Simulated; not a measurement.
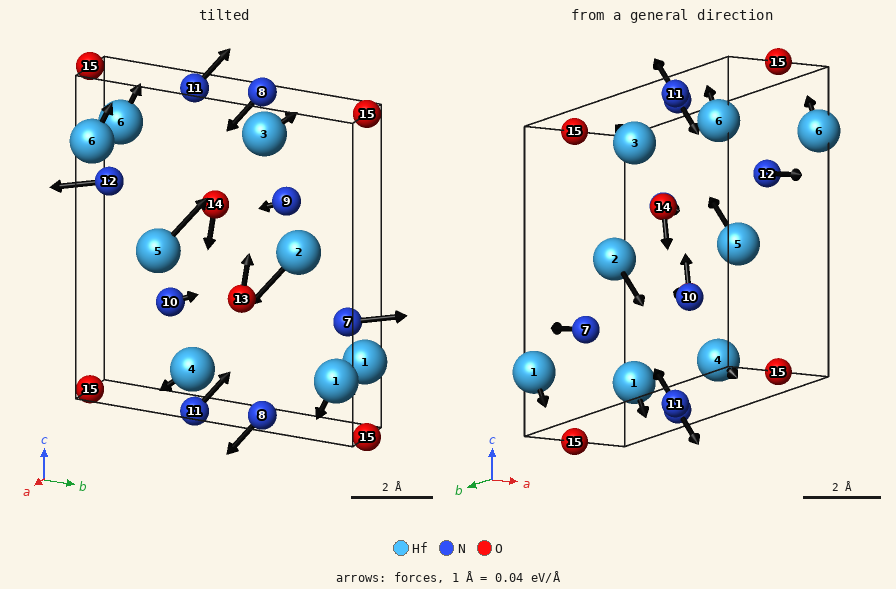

Shown here is a spheres-only view of the crystal, taken slightly off an axis and from a general direction. The parallelepiped is the cell (the run's own, in a reduced setting). The arrows are the computed forces on the atoms.

System: Hf₂N₂O. Run with DFT, PBE0, plane waves, PAW and these settings: plane-wave cutoff 420 eV, k-points about 0.50 Å⁻¹ apart, no spin polarisation.

### Is the structure at a minimum of the energy?

No. The atoms still feel forces of up to about 0.054 eV/Å, above a usual threshold of 0.01 to 0.03 eV/Å.

The initial geometry was a structure listed in the Materials Project. Earlier steps of the study, as a rule a relaxation of our own, may have changed the cell and positions, so they can lie some per cent off the listed ones. It was run through an electronic-structure code as a DFT input.

Run time: the PBE0 single point behind this (15 atoms in its input) took 2.1 min of wall time on one NVIDIA H100 GPU, with 2 threads of AMD EPYC 7R13 (Zen 3). The host was shared, and the program was a development build.
